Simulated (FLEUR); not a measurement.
## A series of single points on LiBr

System: LiBr (Fm-3m, 2 atoms in the cell).
Method: Kohn-Sham DFT of a periodic cell, PBE, all-electron, no spin polarisation (FLEUR MaX-R8.1 (later development tree)).

The 7 runs differ only in the geometry, by an even scaling of the cell at fixed fractional positions. The structure derives from an entry of the Crystallography Open Database.

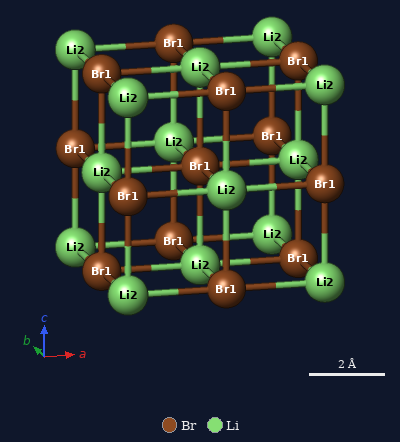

Figure 1. The structure of run 4 (ball-and-stick view of the cell 4 times as large as that of the calculation, set on its symmetry axes, seen slightly off an axis; atoms are numbered from 1 in the order of the input).

**Input of run 4**
```
<?xml version="1.0" encoding="UTF-8" standalone="no"?>
<fleurInput fleurInputVersion="0.39">
   <comment>
      LiBr                                                                                                
   </comment>
   <calculationSetup>
      <cutoffs Kmax="3.8" Gmax="11.8" GmaxXC="11.8" numbands="0"/>
      <scfLoop itmax="60" minDistance="0.00001" maxIterBroyd="15" imix="Anderson" alpha="0.05" precondParam="0.0" spinf="2.0" sdNocoIR="T"/>
      <coreElectrons ctail="T" frcor="F" kcrel="0" coretail_lmax="0"/>
      <xcFunctional name="pbe" relativisticCorrections="F"/>
      <magnetism jspins="1"/>
      <soc l_soc="F" theta="0.0" phi="0.0" spav="F"/>
      <expertModes spex="0" secvar="F"/>
      <geometryOptimization l_f="T" forcealpha="1.0" forcemix="BFGS" epsdisp="0.0005" epsforce="0.0002"/>
      <ldaU l_linMix="F" mixParam="0.05" spinf="1.0"/>
   </calculationSetup>
   <cell>
      <bzIntegration valenceElectrons="20.0" mode="hist" fermiSmearingEnergy="0.00183747">
         <kPointListSelection listName="default-1"/>
         <!-- k-points included here -->
         <xi:include xmlns:xi="http://www.w3.org/2001/XInclude" href="kpts.xml"> </xi:include>
      </bzIntegration>
      <!-- symmetry operations included here -->
      <xi:include xmlns:xi="http://www.w3.org/2001/XInclude" href="sym.xml"> </xi:include>
      <bulkLattice scale="1.0">
         <bravaisMatrix>
            <row-1>    0.0000000000000000     5.1979751646309893     5.1979751646309893</row-1>
            <row-2>    5.1979751646309893     0.0000000000000000     5.1979751646309893</row-2>
            <row-3>    5.1979751646309893     5.1979751646309893     0.0000000000000000</row-3>
         </bravaisMatrix>
      </bulkLattice>
   </cell>
   <atomSpecies>
      <species name="Bromine (Br)" element="Br" atomicNumber="35">
         <mtSphere radius="2.65" gridPoints="879" logIncrement="0.014"/>
         <atomicCutoffs lmax="11" lnonsphr="8"/>
         <electronConfig flipSpins="F">
            <coreConfig>(1s1/2) (2s1/2) (2p1/2) (2p3/2) (3s1/2) (3p1/2) (3p3/2)</coreConfig>
            <valenceConfig>(3d3/2) (3d5/2) (4s1/2) (4p1/2) (4p3/2)</valenceConfig>
            <stateOccupation state="(4p1/2)" spinUp="0.833333" spinDown="0.833333"/>
            <stateOccupation state="(4p3/2)" spinUp="1.666667" spinDown="1.666667"/>
         </electronConfig>
         <energyParameters s="4" p="4" d="4" f="4"/>
         <lo type="SCLO" l="2" n="3" eDeriv="0"/>
         <lo type="SCLO" l="2" n="3" eDeriv="1"/>
         <lo type="SCLO" l="0" n="4" eDeriv="2"/>
         <lo type="SCLO" l="1" n="4" eDeriv="2"/>
         <lo type="SCLO" l="3" n="4" eDeriv="2"/>
      </species>
      <species name="Lithium (Li)" element="Li" atomicNumber="3">
         <mtSphere radius="2.02" gridPoints="691" logIncrement="0.014"/>
         <atomicCutoffs lmax="8" lnonsphr="6"/>
         <electronConfig flipSpins="F">
            <coreConfig></coreConfig>
            <valenceConfig>(1s1/2) (2s1/2)</valenceConfig>
            <stateOccupation state="(2s1/2)" spinUp="0.500000" spinDown="0.500000"/>
         </electronConfig>
         <energyParameters s="2" p="2" d="3" f="4"/>
         <lo type="SCLO" l="0" n="1" eDeriv="0"/>
         <lo type="SCLO" l="1" n="2" eDeriv="2"/>
         <lo type="SCLO" l="2" n="3" eDeriv="2"/>
      </species>
   </atomSpecies>
   <atomGroups>
      <atomGroup species="Bromine (Br)">
         <relPos label="                   1">1.000/2.000 1.000/2.000 1.000/2.000</relPos>
         <force calculate="T" relaxXYZ="TTT"/>
      </atomGroup>
      <atomGroup species="Lithium (Li)">
         <relPos label="                   2">.0000000000 .0000000000 .0000000000</relPos>
         <force calculate="T" relaxXYZ="TTT"/>
      </atomGroup>
   </atomGroups>
   <output dos="F" band="F" slice="F">
      <checks vchk="F" cdinf="F"/>
      <bandDOS minEnergy="-.5*Htr" maxEnergy="0.5*Htr" sigma="0.015" storeEVData="T"/>
      <vacuumDOS vacdos="F" integ="F" star="F" nstars="0" locx1="0.0" locy1="0.0" locx2="0.0" locy2="0.0" nstm="0" tworkf="0.0"/>
      <unfoldingBand unfoldBand="F" supercellX="1" supercellY="1" supercellZ="1"/>
      <plotting iplot="0" polar="F">
         <plot TwoD="T" vec1="  1.0  0.0  0.0" vec2="  0.0  1.0  0.0" vec3="  0.0  0.0  1.0" zero="  0.0  0.0  0.0" file="plot"/>
      </plotting>
      <chargeDensitySlicing numkpt="0" minEigenval="0.0" maxEigenval="0.0" nnne="0" pallst="F"/>
      <specialOutput eonly="F"/>
      <moessbauerParams electricFieldGradient="T" isomerShift="T" coreHyperfine="T" valenceHyperfine="T"/>
      <magneticCircularDichroism mcd="F" energyLo="-10.0" energyUp="0.0"/>
   </output>
  <!-- We include the file relax.xml here to enable relaxations (see documentation) -->
  <xi:include xmlns:xi="http://www.w3.org/2001/XInclude" href="relax.xml"> <xi:fallback/> </xi:include>
</fleurInput>
```

Command:
```bash
inpgen -f crystal.txt -profile fastHighL; fleur_MPI
```

Lattice vectors (Å) and fractional positions of run 4:
```
   0.000000    2.750650    2.750650
   2.750650    0.000000    2.750650
   2.750650    2.750650    0.000000
Br  0.500000  0.500000  0.500000
Li  0.000000  0.000000  0.000000
```

Run 2 has the same physical settings and fractional positions; its lattice vectors (Å) are:
```
   0.000000    2.713474    2.713474
   2.713474    0.000000    2.713474
   2.713474    2.713474    0.000000
```

**Results, with one run withheld**

```csv
run,volume per atom (Å³),"free energy per atom, from the lowest run given (meV)",gap on the mesh (eV)
1,19.563,7.91,5.22
2,19.979,?,?
3,20.395,1.06,5.03
4,20.812,0.00,4.94
5,21.228,0.30,4.85
6,21.644,1.83,4.77
7,22.060,4.46,4.70
```

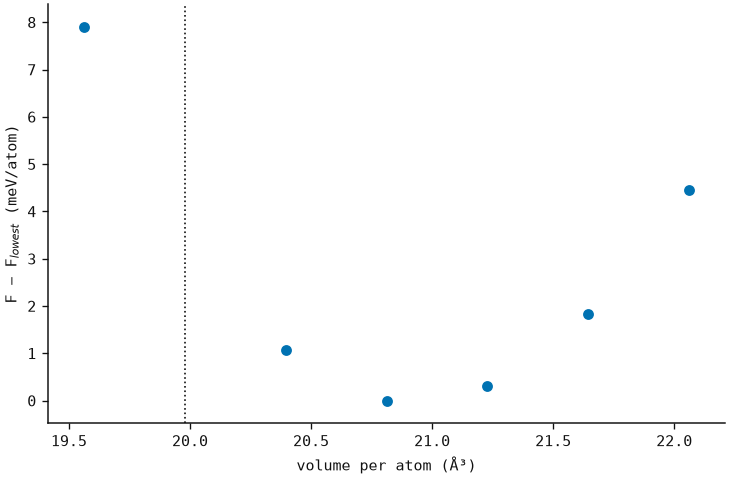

Figure 2. Free energy per atom of the runs given; the dotted line marks run 2.

Estimate the energy of run 2 from the others.

A cubic polynomial in V^(−2/3) (the Birch–Murnaghan form), fitted to the 6 runs given, misses them by under 0.01 meV per atom. With x = V^(−2/3) − 0.13170 Å⁻², it reads F = −0.048558 − 2.425 x + 2.1713e+05 x² + 3.0092e+05 x³ (meV per atom). At run 2 it gives 3.64 meV per atom, and the run itself gives 3.64. The fit has its minimum at 20.922 Å³ per atom, where V d²F/dV² gives 25.6 GPa: the bulk modulus at this level, since symmetry fixes the shape and the positions. The gap on the mesh goes, without turning, from 5.22 eV in run 1 to 4.70 eV in run 7; run 2 has 5.12 eV. These are gaps of this functional on this mesh, which can miss the band edges; they aren't the measured gap.

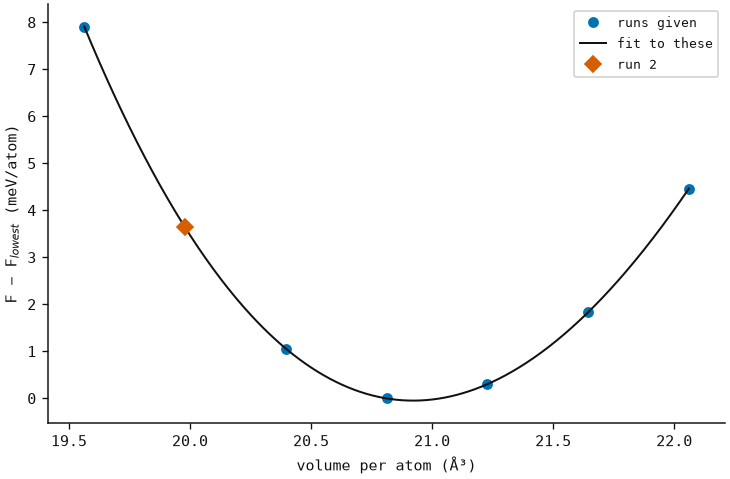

Figure 3. The fit and the withheld run.

**End of the output (run 2)**
```
[...]

 Iteration:     6   Distance:       0.07714236 me/bohr^3
Nuclear radius smaller than smallest radial mesh point for atom type 2 -- skipping its core isomer shift
Nuclear radius smaller than smallest radial mesh point for atom type 2 -- skipping its isomer shift

 Iteration:     7   Distance:       0.07768833 me/bohr^3
Nuclear radius smaller than smallest radial mesh point for atom type 2 -- skipping its core isomer shift
Nuclear radius smaller than smallest radial mesh point for atom type 2 -- skipping its isomer shift

 Iteration:     8   Distance:       0.00543415 me/bohr^3
Nuclear radius smaller than smallest radial mesh point for atom type 2 -- skipping its core isomer shift
Nuclear radius smaller than smallest radial mesh point for atom type 2 -- skipping its isomer shift

 Iteration:     9   Distance:       0.00661259 me/bohr^3
Nuclear radius smaller than smallest radial mesh point for atom type 2 -- skipping its core isomer shift
Nuclear radius smaller than smallest radial mesh point for atom type 2 -- skipping its isomer shift

 Iteration:    10   Distance:       0.00102925 me/bohr^3
Nuclear radius smaller than smallest radial mesh point for atom type 2 -- skipping its core isomer shift
Nuclear radius smaller than smallest radial mesh point for atom type 2 -- skipping its isomer shift

 Iteration:    11   Distance:       0.00006768 me/bohr^3
Nuclear radius smaller than smallest radial mesh point for atom type 2 -- skipping its core isomer shift
Nuclear radius smaller than smallest radial mesh point for atom type 2 -- skipping its isomer shift

 Iteration:    12   Distance:       0.00009378 me/bohr^3
Nuclear radius smaller than smallest radial mesh point for atom type 2 -- skipping its core isomer shift
Nuclear radius smaller than smallest radial mesh point for atom type 2 -- skipping its isomer shift

 Iteration:    13   Distance:       0.00000901 me/bohr^3

 ********************************************************************
 Run finished successfully
 Stop message:
   all done
 ********************************************************************
```

Wall-clock times with 2 atoms in the input: PBE equation of state (6 runs), 19 to 23 s each; PBE single point, 37 s. They ran on one thread of Arm Neoverse V1. The times give a sense of scale, and aren't a controlled comparison. The hosts were shared with other jobs, which can slow a run.
